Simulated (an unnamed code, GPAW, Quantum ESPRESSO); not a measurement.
Misses of the computed bulk modulus against measured values for 6 crystals, in order of the measured value (148 to 443 GPa). Calculated with the unnamed code, GPAW, Quantum ESPRESSO for static lattices; spin-orbit coupling is off unless named.

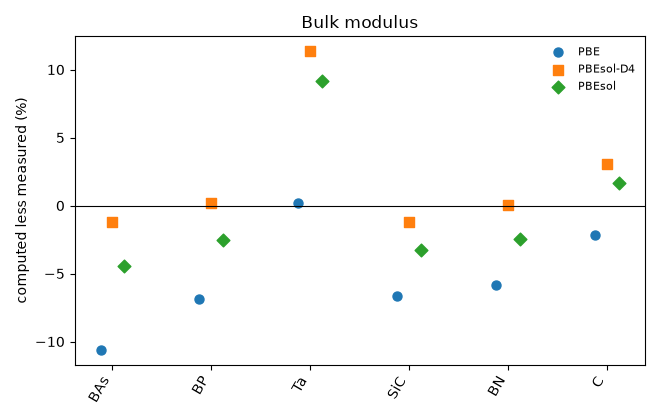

Which level lies closest to the measurements, and where is the worst miss?

Answer. PBEsol-D4 lies closest. Mean absolute errors: PBEsol-D4 2.9, PBEsol 3.9, PBE 5.4 %; mean signed errors: PBE -5.3, PBEsol-D4 +2.0, PBEsol -0.3. The worst miss is PBEsol-D4 on Ta (+11.3). Measured values as reported or quoted in arxiv:1808.08201; arxiv:1208.3664; arxiv:1911.11281, doi:10.1063/1.5116025; arxiv:1701.05631; arxiv:1910.08312; arxiv:1901.06272.

The unnamed code was a development build. Quantum ESPRESSO was version 7.5.
